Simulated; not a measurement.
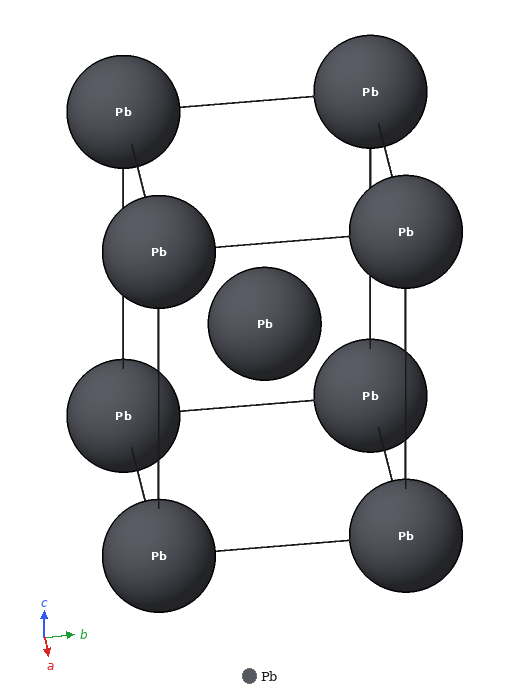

Crystal structure, spheres-only style, seen from a general direction. Lines trace the edges of the conventional unit cell. Cell: a = 3.442 Å, b = 3.442 Å, c = 5.088 Å, α = 90.00°, β = 90.00°, γ = 90.00°.

Explain the picture.

The element is lead. It is body-centred tetragonal, space group I4/mmm (No. 139). The cell holds two atoms.

The structure comes from a measured structure from the Crystallography Open Database. The cell was then strained or its atoms displaced on purpose. The program was used for an electronic-structure calculation on it.

Timing: the run behind this took 3.9 s of wall time on one thread (processor not recorded). The program was a development build.
